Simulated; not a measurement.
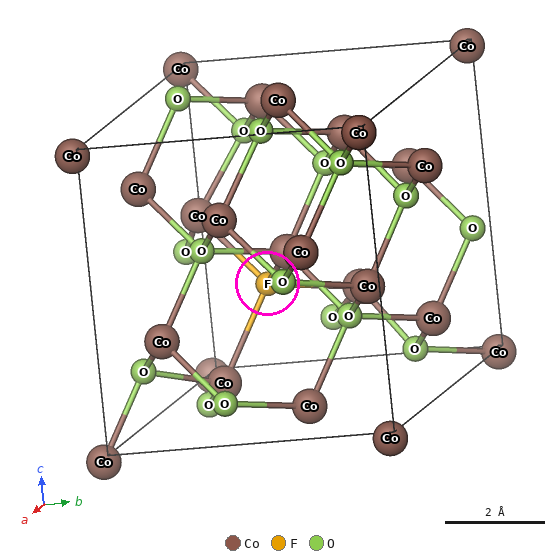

The structure above is drawn in ball-and-stick style and viewed slightly off an axis. Lines trace the edges of the supercell. The host is CoO, in a cell of 28 sites, and the cell is neutral. A ring marks the defect's site.

How does this supercell depart from the perfect host?

Answer. Fluorine on an oxygen site (a substitutional impurity). It is bonded to four Co in a tetrahedral arrangement at about 2.1 to 2.2 Å.

The atoms were relaxed in the host's cell with the program, DFT PBE+U, scalar-relativistic, plane waves, PAW.

Time and hardware: the PBE+U relaxation behind this needed 2.7 min on 4 threads of virtual AMD Turin (Zen 5). Shared machine; development build.
